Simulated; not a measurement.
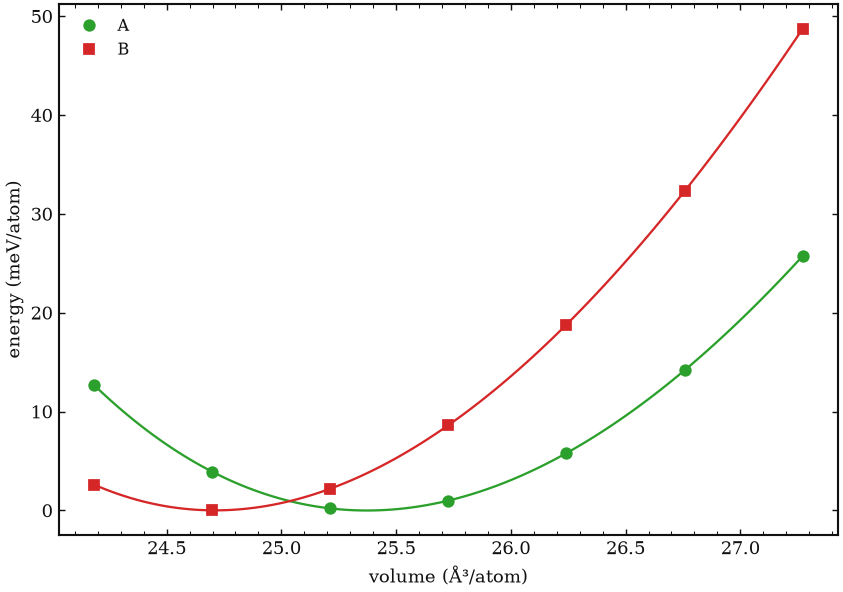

The figure compares two calculations of the energy against volume, each curve from its own zero. The first is for InP, space group P6_3mc (No. 186).

The cell holds 4 atoms.

How it was computed, with an electronic-structure code: all-electron LAPW DFT, no spin polarisation; energies at scaled volumes of the given cell, shape and fractions fixed, counted from the fit's minimum, third-order Birch-Murnaghan fit. Level: PBEsol.

k mesh 7×7×4; occupations Fermi–Dirac; smearing width 0.05 eV; potentials all electron LAPW, scalar relativistic; program settings basis error eV/atom 0.002.

In the second, the level changes from PBEsol to LDA.

Q: Which of A and B is the second calculation, and what did the change do?

A: B. The equilibrium volume falls from 25.37 to 24.71 Å³/atom (−2.6 %) and the bulk modulus rises from 66.6 to 71.3 GPa (+7.1 %).

For both, limits of the calculation: the atomic fractions, and in a volume scan the shape, are frozen while scaling, which makes layered, chain and framework solids too stiff.

V0 and the bulk modulus come from third-order Birch–Murnaghan fits.

Wall times with 4 atoms in the input: PBEsol equation of state, 2.5 min on 2 threads of Arm Neoverse V1; LDA equation of state, 2.9 min on 2 threads of Intel Xeon at 2.5 GHz (Skylake/Cascade Lake). Each time covers all that its run computed. The hosts were shared with other jobs. The program was a development build.
